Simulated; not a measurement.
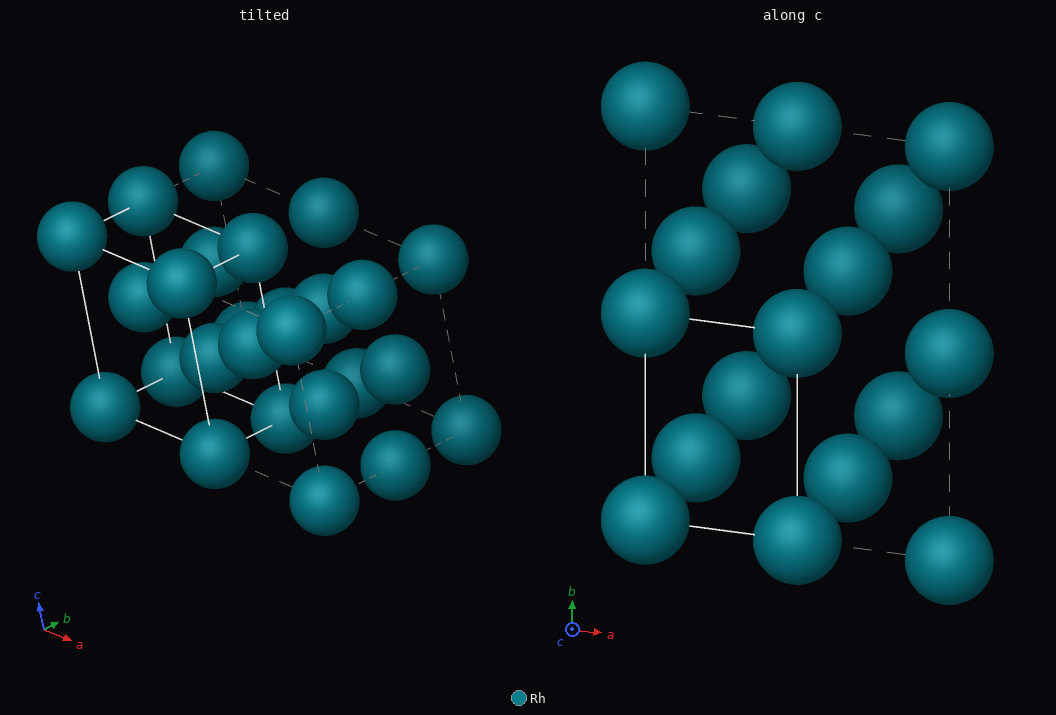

An orthographic spheres-only view of the structure, slightly off an axis and along the c axis. One unit cell is drawn solid; the view covers 2×2×1 cells. Cell: a = 2.773 Å, b = 3.932 Å, c = 4.605 Å, α = 113.45°, β = 105.48°, γ = 90.58°.

What can be read from this drawing?

- The element is rhodium.
- Strictly the space group is C2/m (No. 12, within 0.01 Å). It is a distorted form of a face-centred cubic structure, space group Fm-3m (No. 225) within 0.25 Å: face-centred cubic (Cu type).
- The cell holds three atoms.
- Rh is linked to twelve Rh in a cuboctahedral arrangement at about 2.7 to 2.8 Å.

Provenance: a structure based on an entry of the Materials Project. The cell was then strained or its atoms displaced on purpose. It went into a calculation with the program.

At this level of theory the run's own cell isn't at rest (stretched, at -9 GPa), so its distances can differ from those at equilibrium, the more so the softer the solid.

Timing: the PBE single point behind this (3 atoms in its input) took 1.9 s of wall time on 8 threads of AMD EPYC 9R45 (Zen 5), with a peak memory of 0.81 GiB. The host was shared, and the program was a development build.
